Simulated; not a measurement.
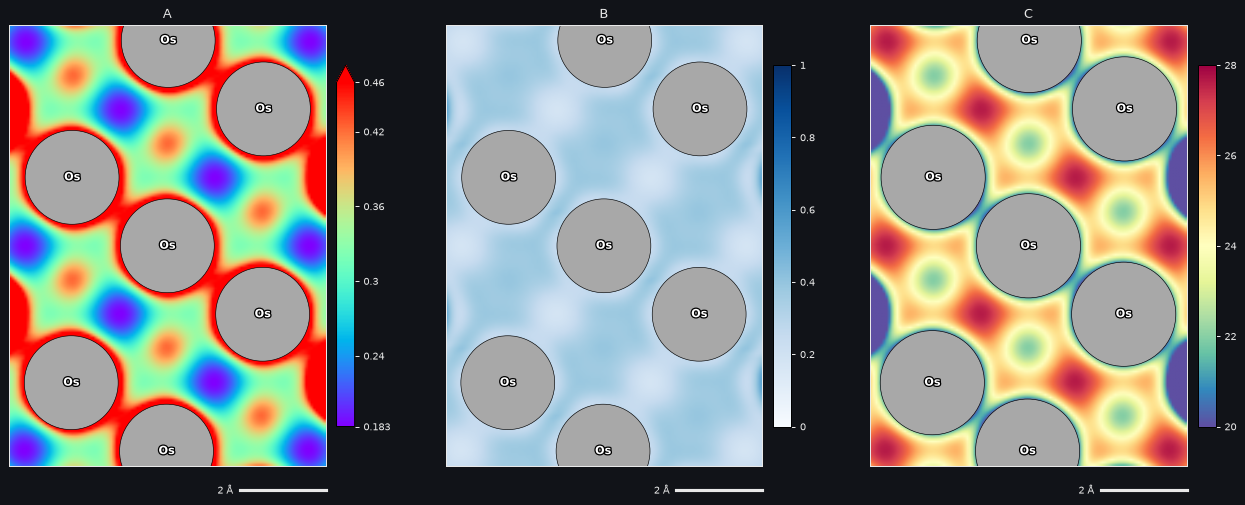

Os: 3 fields on the (110) plane of the standardised cell, with unlabelled colour scales. Grey discs cover the atomic cores.

Space group C2/m (the symbol depends on the tolerance); changed on purpose from its base cell (cell strained at random at fixed volume); computed pressure about −18 GPa in this cell.

Theory: Kohn-Sham DFT of a periodic cell, RPBE with D4, NC.

Which field does each panel show? The fields are: electron localisation function, electrostatic potential energy of an electron and valence pseudo-density.

Panel A: valence pseudo-density. Panel B: electron localisation function. Panel C: electrostatic potential energy of an electron (low next to the atoms, rising into the space between them). From the grid: Os–Os (2.73 Å): ρ at the midpoint is about 0.46 e/Å³; the ELF is about 0.40 at the midpoint.

Time and hardware: the run behind this needed 18 s of wall time on 2 threads of Arm Neoverse V2. The host was shared, so the time is rough. The program was a development build.
